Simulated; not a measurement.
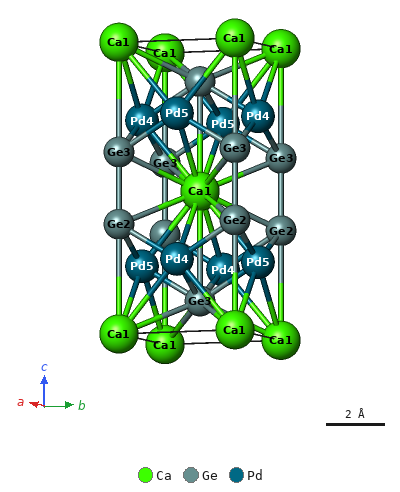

**Figure 1.** The input geometry (ball-and-stick view of the cell 2 times as large as that of the calculation, set on its symmetry axes, seen at an oblique angle; atoms are numbered from 1 in the order of the input).

# Run report: CaGe$_{2}$Pd$_{2}$, single-point calculation

System: CaGe$_{2}$Pd$_{2}$ (5 atoms in the cell).
Method: DFT PBE, scalar-relativistic, plane waves, PAW, no spin polarisation.

The structure derives from a Materials Project entry. Figures and captions count atoms from 1; the log counts them from 0 in places.

The input
```yaml
crystal:
  lattice:
    - [-2.1545804327, 2.1545804327, 5.0560525547]
    - [2.1545804327, -2.1545804327, 5.0560525547]
    - [2.1545804327, 2.1545804327, -5.0560525547]
  atoms:
    - { symbol: Ca, position: [0.0, 0.0, 0.0] }
    - { symbol: Ge, position: [0.3762142, 0.3762142, 0.0] }
    - { symbol: Ge, position: [0.6237858, 0.6237858, 0.0] }
    - { symbol: Pd, position: [0.75, 0.25, 0.5] }
    - { symbol: Pd, position: [0.25, 0.75, 0.5] }
basis:
  ecutwfc: 420
kpoints:
  mp_grid: { grid: [6, 6, 6] }
hamiltonian:
  xc: pbe
scf:
  occupations: { method: gaussian, width: 0.1 }
output:
  forces: true
  stress: true
  eigenvalues: true
```

Machine: 1 thread of Arm Neoverse V1, 24 GiB of memory available, shared host.

Launched with:
```bash
dft run input.yaml --threads 1 --pin off --max-ram 2560MiB --backend cpu --events-out ev --progress --plain --runs-dir out
```

The program's output
```
Engine: dft, aarch64-unknown-linux-gnu
Pseudopotentials: kind: paw
Pseudopotential: Ca, paw, valence charge 10, recommended cutoff 420 eV (normal), Ca.paw
Pseudopotential: Ge, paw, valence charge 14, recommended cutoff 420 eV (normal), Ge.paw
Pseudopotential: Pd, paw, valence charge 18, recommended cutoff 420 eV (normal), Pd.paw
Functional definition: PBE
  parameter kappa = 0.804
  parameter beta = 0.06672455060314922
  exchange = pbe_x(kappa = kappa, mu = beta*pi^2/3)
  correlation = pbe_c(beta = beta)
Crystal: 5 atoms, lattice volume = 93.885 Å³
Basis set: ecut = 420 eV, 1825 PW (Γ), exchange–correlation on 80×80×80 points (8 copies of the dense FFT grid, shifted against one another)
Bands: 45, of which v1, the nominal top of the filled ones, is band 37 counted from 1 (36 counted from 0)
Symmetry: 16 space group operations
Space group: I4/mmm (ITA 139), of the structure as read, at distance tolerance 4.5e-5 Å
k-points: 30 of 216
Non-local potential: Ca, projectors of the file, l = 0: 3, l = 1: 2, l = 2: 2
Non-local potential: Ge, projectors of the file, l = 0: 2, l = 1: 2, l = 2: 3, l = 3: 1
Non-local potential: Pd, projectors of the file, l = 0: 2, l = 1: 2, l = 2: 2, l = 3: 1
PAW form: soft (Blöchl's): semilocal exchange-correlation on the pseudo side does not see the compensation charge
PAW one-centre angular grid: Ca, 110 points (default); XC on 64 Gauss nodes
PAW one-centre angular grid: Ge, 590 points (default); XC on 64 Gauss nodes
PAW one-centre angular grid: Pd, 590 points (default); XC on 64 Gauss nodes
Initial density: superposition of atomic densities (neutral atoms: chi_scale 0, normalization atom), corrected by the library's trained network
Initial wavefunctions: pseudopotential atomic-orbital guess
Functional: x = pbe(κ = 0.804, μ = 0.2195149727645171), c = pbe(β = 0.06672455060314922)
SCF iter   1: F=—  HF=-24356.051293 eV  |F-HF|=—  |Δ(HF+E_count)|=         —  Δρ=1.75e-3  dr2=2.84e-3  ethr=1.77e-3  ⟨swp⟩=7.5  Hψ=5474  notcnv=0  defer=6
preconditioner: auto → Kerker (q_TF=auto, 2.622 Å⁻¹)  [metal: Δε(μ)=0.021 eV  Ē_g=16.541 eV  σ=0.100 eV  W_gap=0.12  n_scr=32 (ndim 8)  ℏωp=28.7 eV  f_vac=0.000  D(μ)=3.16/eV (n_scr^D=30)]
SCF iter   2: F=—  HF=-24356.052392 eV  |F-HF|=—  |Δ(HF+E_count)|=   1.10e-3  Δρ=9.81e-4  dr2=1.23e-3  ethr=3.84e-6  ⟨swp⟩=2.1  Hψ=2035  notcnv=0  defer=10
SCF iter   3: F=—  HF=-24356.052405 eV  |F-HF|=—  |Δ(HF+E_count)|=   1.36e-5  Δρ=4.80e-4  dr2=4.18e-4  ethr=1.66e-6  ⟨swp⟩=1.7  Hψ=1341  notcnv=0  defer=10
SCF iter   4: F=—  HF=-24356.052341 eV  |F-HF|=—  |Δ(HF+E_count)|=   6.48e-5  Δρ=1.14e-4  dr2=2.15e-5  ethr=5.65e-7  ⟨swp⟩=2.0  Hψ=1743  notcnv=0  defer=10
SCF iter   5: F=—  HF=-24356.052327 eV  |F-HF|=—  |Δ(HF+E_count)|=   1.37e-5  Δρ=5.35e-5  dr2=4.75e-6  ethr=2.91e-8  ⟨swp⟩=2.0  Hψ=2136  notcnv=0  defer=10
SCF iter   6: F=—  HF=-24356.052325 eV  |F-HF|=—  |Δ(HF+E_count)|=   1.60e-6  Δρ=2.66e-5  dr2=1.92e-6  ethr=6.42e-9  ⟨swp⟩=2.0  Hψ=1863  notcnv=0  defer=10
SCF iter   7: F=—  HF=-24356.052325 eV  |F-HF|=—  |Δ(HF+E_count)|=   2.42e-7  Δρ=1.28e-5  dr2=3.80e-7  ethr=2.59e-9  ⟨swp⟩=2.4  Hψ=1809  notcnv=0  defer=10
SCF iter   8: F=-24356.052325 eV  HF=-24356.052325 eV  |F-HF|=4.63e-8  |Δ(HF+E_count)|=   5.65e-8  Δρ=4.55e-6  dr2=5.66e-8  ethr=1.35e-10  ⟨swp⟩=7.9  Hψ=5020  notcnv=0
SCF 1 converged in 8 iterations: F = -24356.052325 eV  dr2 = 5.66e-8
  greatest PAW one-centre occupation: 0.999 electrons in one spin orbital (limit 2), on the Pd atom at site 4 (counted from 0), in its partial waves of l = 0
```

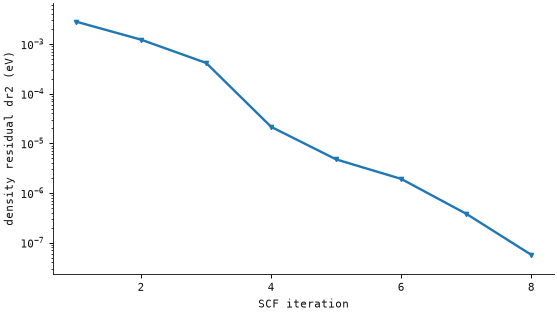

**Figure 2.** Convergence of the self-consistent field: density residual dr2 against the SCF iteration. The residual falls at every step.

```
SCF converged after 8 iterations
Free energy (F): -24356.052325 eV
Harris-Foulkes:  -24356.052325 eV  (|F-HF|=4.63e-8)
Internal energy: -24356.036318 eV  (E = F + TS)
E sigma→0 (E₀):  -24356.044321 eV
Entropy (-TS):   -0.016007 eV (-3.201 meV/atom)
Fermi energy:    13.170125 eV
--- Per-component energies (eV) ---
  E_band       = -793.287336
  E_kinetic    = 1531.959905
  E_local      = -10300.184995  (includes V_loc(G=0)·N_el)
  E_nonlocal   = 1333.749046
  E_hartree    = 4359.350858
  E_xc         = -628.381083
  E_vxc        = -727.329642  (∫ρ·V_xc dr)
  E_paw        = -12399.120928  (= ΣΔE_a)
  E_vpaw       = -1350.199736  (= ΣTr[D̂ρ^β])
  E_aug_tail   = 0.000917  (compensation charges beyond the density's cutoff)
  E_ewald      = -8253.410038
  E_smearing   = -0.016007  (= −TS)
  E_closure    = -0.000000  (closes the sum)
  Σ components = -24356.052325   (vs F -24356.052325, Δ=0.00e0)
--- Forces (eV/Å), atoms counted from 1 ---
  atom   1  Ca     0.00000000     0.00000000    -0.00000000
  atom   2  Ge     0.00000000    -0.00000000     0.03561290
  atom   3  Ge    -0.00000000    -0.00000000    -0.03561290
  atom   4  Pd     0.00000000     0.00000000     0.00000000
  atom   5  Pd     0.00000000     0.00000000     0.00000000
  max |Σ_I F_I| component: 1.39e-17 eV/Å
--- Stress (GPa, compression-positive) ---
        2.445834      -0.000000       0.000000
       -0.000000       2.445834       0.000000
       -0.000000       0.000000       2.677808
  P = ⅓ Tr σ = 2.5232 GPa (25.232 kbar)
--- Band table (eV; the first three rows and the last of 30) ---
  k-point 0: bands = ["-71.6629", "-71.6540", "-37.4476", "-37.4476", "-37.3869", "-37.3813", "-37.3813", "-37.3735", "-27.8213", "-11.3921", "-11.3202", "-11.3202", "-11.2621", "-11.2556", "-11.2498", "-11.2449", "-11.2449", "-11.2353", "-11.1959", "-8.8452", "-8.8452", "-8.8253", "2.2314", "5.0805", "7.5322", "8.5478", "8.5478", "8.7419", "9.9899", "10.1041", "10.1041", "10.5346", "10.8494", "11.2066", "11.7021", "12.5293", "12.5293", "14.2416", "14.9553", "14.9553", "16.2235", "16.8141", "17.5426", "17.7978", "17.9786"]
  k-point 1: bands = ["-71.6618", "-71.6551", "-37.4495", "-37.4296", "-37.3999", "-37.3851", "-37.3798", "-37.3751", "-27.8206", "-11.3922", "-11.3216", "-11.3211", "-11.2617", "-11.2547", "-11.2500", "-11.2461", "-11.2452", "-11.2360", "-11.1953", "-8.8540", "-8.8519", "-8.8242", "2.5381", "5.1516", "7.7893", "8.2987", "8.7756", "9.0266", "9.3809", "9.8805", "10.4040", "10.5785", "10.6493", "10.9414", "11.0291", "12.2289", "12.7273", "13.1481", "13.8713", "16.4419", "16.7103", "17.0836", "17.5127", "18.2633", "18.7602"]
  k-point 2: bands = ["-71.6595", "-71.6573", "-37.4534", "-37.4369", "-37.3934", "-37.3816", "-37.3783", "-37.3767", "-27.8192", "-11.3921", "-11.3254", "-11.3229", "-11.2610", "-11.2528", "-11.2489", "-11.2486", "-11.2456", "-11.2380", "-11.1943", "-8.8688", "-8.8655", "-8.8212", "3.1425", "5.2878", "7.6754", "8.6259", "8.9097", "9.2531", "9.2743", "9.6184", "10.0752", "10.2666", "10.4446", "10.5359", "10.8490", "12.0756", "12.2981", "12.6853", "13.0814", "16.8650", "17.0044", "17.1252", "17.6020", "17.7384", "18.3296"]
  k-point 29: bands = ["-71.6629", "-71.6540", "-37.4476", "-37.4476", "-37.3870", "-37.3813", "-37.3813", "-37.3735", "-27.8211", "-11.3928", "-11.3218", "-11.3218", "-11.2655", "-11.2522", "-11.2450", "-11.2432", "-11.2432", "-11.2401", "-11.1946", "-8.8448", "-8.8448", "-8.8322", "3.1146", "3.6917", "7.6475", "8.7019", "8.7019", "8.7570", "9.3969", "9.8721", "9.8721", "10.1797", "10.8503", "11.7020", "12.0927", "12.0927", "14.3049", "14.7856", "15.9291", "16.1203", "16.6673", "16.8694", "16.8694", "17.3067", "17.9945"]
```

Summary

```csv
quantity,value
outcome,converged
space group (tolerance 0.01 Å),I4/mmm (139)
electrons treated,74
free energy,−24356.0523 eV
Fermi energy,13.170 eV
gap on the k-point mesh,none (metallic)
pressure,2.52 GPa
largest force (length of the vector),0.036 eV/Å
wall time,7.5 s
peak memory,0.42 GiB
```
